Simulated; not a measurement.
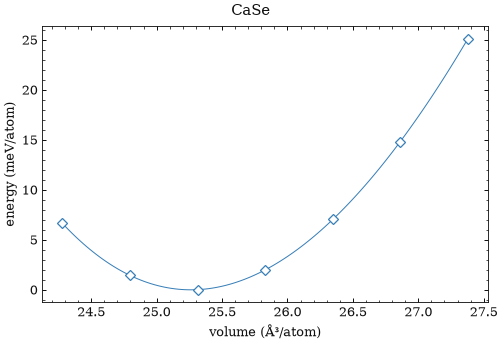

The plot gives the computed energy against volume for CaSe, space group Fm-3m (No. 225).

Starting cell:
```yaml
crystal:
  lattice:
    - [0.00000, 2.95600, 2.95600]
    - [2.95600, 0.00000, 2.95600]
    - [2.95600, 2.95600, 0.00000]
  atoms:
    - { symbol: Se, position: [0.50000, 0.50000, 0.50000] }
    - { symbol: Ca, position: [0.00000, 0.00000, 0.00000] }
```

Calculation: plane-wave DFT, no spin polarisation; energies at scaled volumes of the given cell, shape and fractions fixed, counted from the fit's minimum, third-order Birch-Murnaghan fit. Level: PBEsol.

- k mesh: 8×8×8
- occupations: Fermi–Dirac
- smearing width: 0.05 eV
- potentials: built-in PAW
- wave cutoff: 420 eV
- density cutoff: 1680 eV

This calculation gives: equilibrium volume 25.26 Å³/atom and bulk modulus 52.1 GPa.

Now the level changes from PBEsol to r2SCAN. The second calculation uses wave cutoff 500.0 eV. How do these quantities change?

The equilibrium volume rises from 25.26 to 26.13 Å³/atom (+3.4 %) and the bulk modulus hardly changes (52.1 and 52.0 GPa).

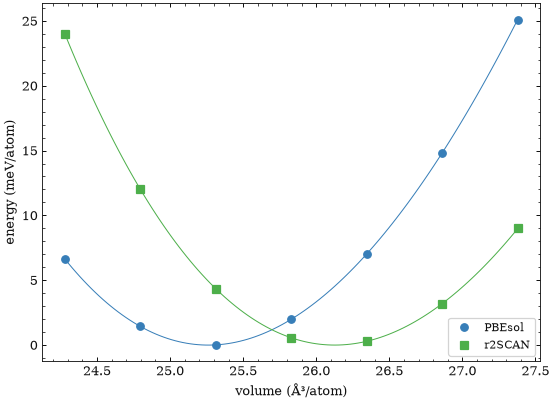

The two results together.

V0 and the bulk modulus come from third-order Birch–Murnaghan fits.

Wall times with 2 atoms in the input: PBEsol single point (7 runs), 0.54 to 0.6 s each; r2SCAN single point (7 runs), 1.1 to 2.1 s each; PBEsol equation of state, 4 s; r2SCAN equation of state, 11 s. They ran on 2 threads of Intel Xeon 6975P-C (Granite Rapids). Each time covers all that its run computed. The hosts were shared with other jobs. The program was a development build.
